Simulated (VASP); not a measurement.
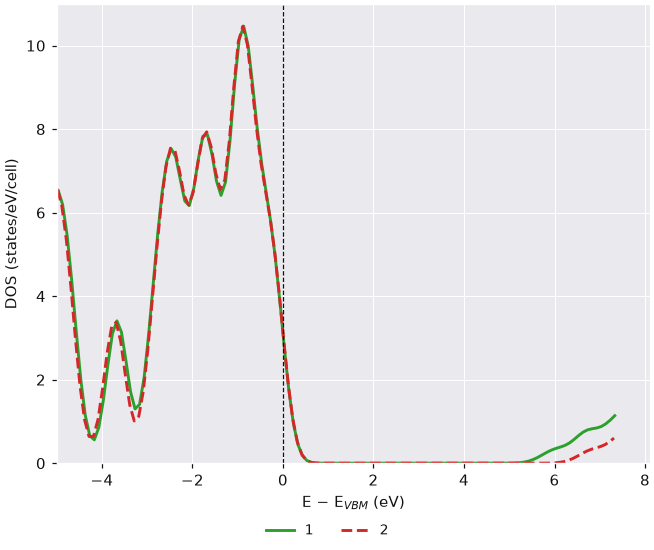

Total densities of states of SiO2, space group R32, 9 atoms in the primitive cell (a = 7.951 Å, c = 7.850 Å (hexagonal axes)), by two methods on the same cell. The DOS curves are built from the levels of the k mesh with Gaussians 0.55 eV wide, which also blur the band edges; ripples of that width can come from the mesh. Each is counted from its own valence-band top.

Which curve is which? The methods: r2SCAN, LDA.

Answer. 1 is LDA; 2 is r2SCAN. LDA gives a gap of 5.54 eV and r2SCAN gives a gap of 6.35 eV.

Settings. LDA: VASP PAW LDA potentials, release 64 (Si, O), no spin polarisation, no spin-orbit coupling, 6×6×6 k mesh, 520 eV cutoff, Gaussian smearing of 0.02 eV (VASP). r2SCAN: VASP PAW PBE potentials, release 64 (Si, O), no spin polarisation, no spin-orbit coupling, 6×6×6 k mesh, 520 eV cutoff, Gaussian smearing of 0.02 eV (VASP 6.6.1).

Gaps are the smallest over all k points computed. LDA, GGA and most meta-GGA functionals understate gaps. The usual form of SiO2 is α-quartz. r2SCAN: the PAW data sets were made with another functional.

Wall times with 9 atoms in the input: LDA band structure, 3 min; r2SCAN band structure, 7.7 min. They ran on 2 MPI ranks of Intel Xeon 6975P-C (Granite Rapids). Launch command: `mpirun -np 2 vasp_std > vasp.out`. Each time covers all that its run computed. The hosts were shared, so the times are rough.
